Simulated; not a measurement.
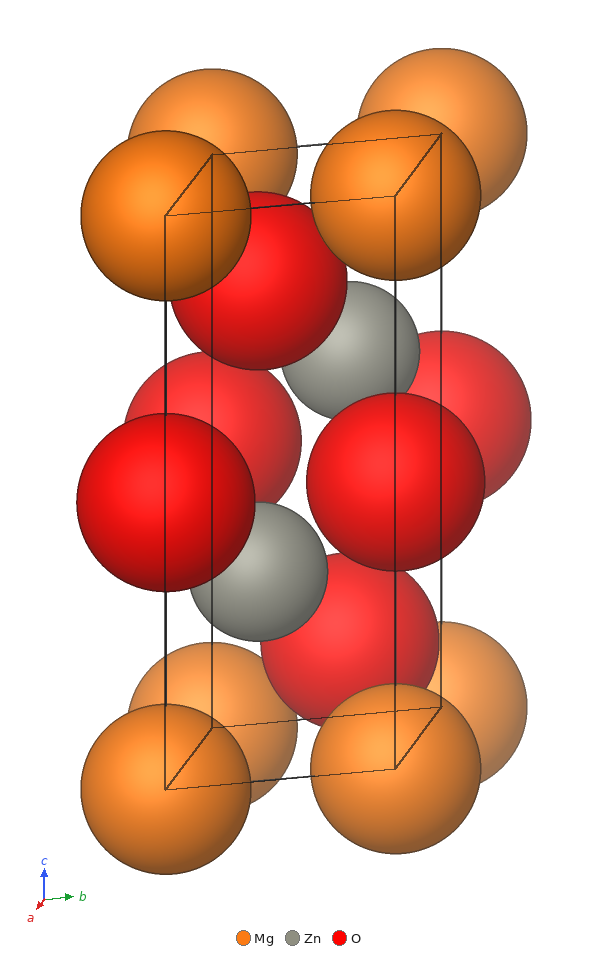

Space-filling drawing of the structure, looking slightly off an axis. One conventional unit cell is framed, with atoms on its boundary repeated.

MgZn$_{2}$O$_{3}$, space group P-3m1 (No. 164), a = 3.006 Å, b = 3.006 Å, c = 7.343 Å, α = 90.00°, β = 90.00°, γ = 120.00°. Origin of the cell: a structure listed in the Materials Project. Earlier steps of the study may have refined or changed the cell and positions. A calculation with the program used it as input.

This one geometry was computed with an electronic-structure code (DFT, plane waves, PAW) at four levels of theory: PBE0, PBE, HSE06 and r2SCAN. It was relaxed beforehand with r2SCAN.

Which level gives the highest pressure at this volume, and what does that say about its equilibrium volume?

Highest: PBE (7.2 GPa), which points to the largest equilibrium volume. Lowest, with the smallest volume: PBE0 (0.4 GPa), HSE06 (0.5 GPa) and r2SCAN (0.0 GPa). Levels within 0.5 GPa of each other can't be told apart.

How does the band gap change with the level of theory?

PBE: a gap of 1.97 eV, direct; r2SCAN: a gap of 2.62 eV, direct; HSE06: a gap of 3.76 eV, direct; PBE0: a gap of 4.48 eV, direct.

Collect the results in a table.

| level | cutoff (eV) | k-mesh of the run's cell | gap (eV) | pressure (GPa) |
| --- | --- | --- | --- | --- |
| PBE0 | 420 | 6×6×2 | 4.48 | 0.4 |
| PBE | 420 | 12×12×4 | 1.97 | 7.2 |
| HSE06 | 420 | 6×6×2 | 3.76 | 0.5 |
| r2SCAN | 500 | 12×12×4 | 2.62 | 0.0 |

Gaps are taken on the k-mesh or band path of each run.

Wall-clock times with 6 atoms in the input: PBE band structure, 3 s; r2SCAN single point, 4.9 s; PBE0 single point, 31 s; HSE06 single point, 31 s. They ran on 4 threads of Arm Neoverse V1. Launch command: `dft run input.yaml --threads 4 --pin off --max-ram 6451MiB --backend cpu --events-out ev --progress --plain --runs-dir out`. This isn't a like-for-like benchmark. The hosts were shared, and the program was a development build.
